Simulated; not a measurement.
Cell and atoms:

```
Ti O
1.0
     5.18740    0.00000    0.00000
    -2.59370    4.49242    0.00000
     0.00000    0.00000    4.82588
Ti O
6 1
Direct
  0.33082 0.00000 0.25905
  0.00000 0.33082 0.25905
  0.66918 0.66918 0.25905
  0.00000 0.66918 0.74095
  0.66918 0.00000 0.74095
  0.33082 0.33082 0.74095
  0.00000 0.00000 0.00000
```

### Before looking at a picture, describe the arrangement of atoms.

The formula is Ti6O. Space group P-31m (No. 162), lattice primitive hexagonal. One cell contains 6 Ti, 1 O, 7 atoms in all.

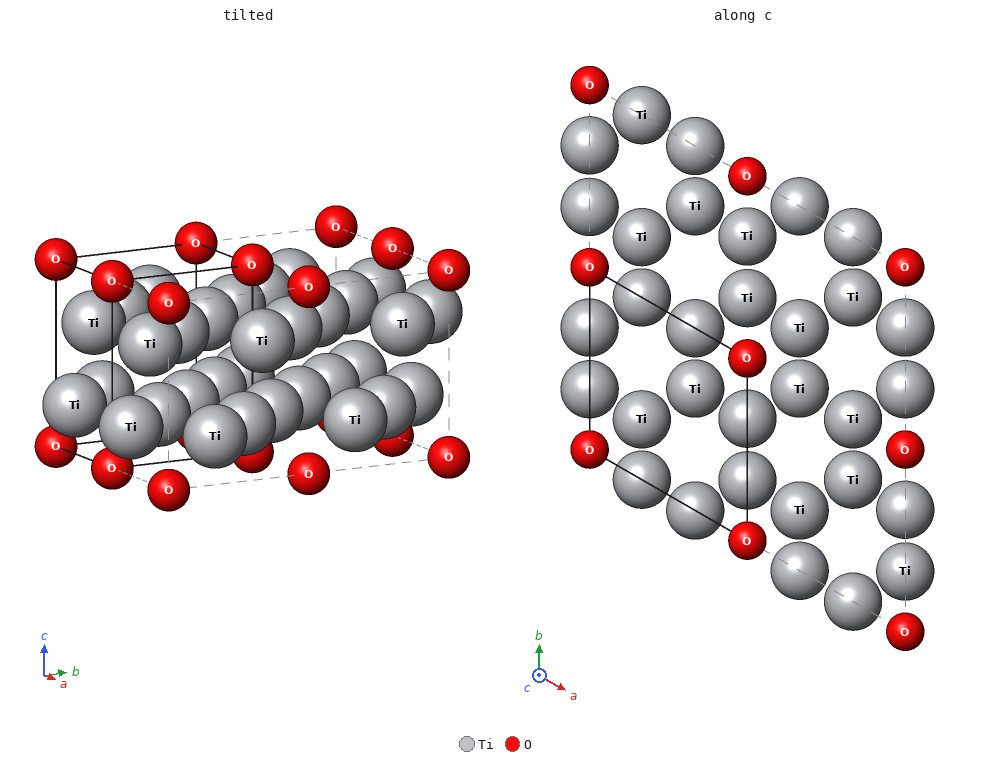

A spheres-only rendering, viewed slightly off an axis and along the c axis. A 2×2×1 array of cells is drawn; the conventional unit cell has the solid edges. Colours: titanium light grey, oxygen red.

It goes back to a structure as deposited in the Crystallography Open Database. Earlier steps of the study may have refined or changed the cell and positions. It was set up as input for a calculation with the program.

The PBE+U phonon run behind this lasted 46 min of wall time on 4 threads of Intel Xeon Platinum 8488C (Sapphire Rapids), with a peak memory of 12 GiB. The host was shared, so the time is rough. The program was a development build.
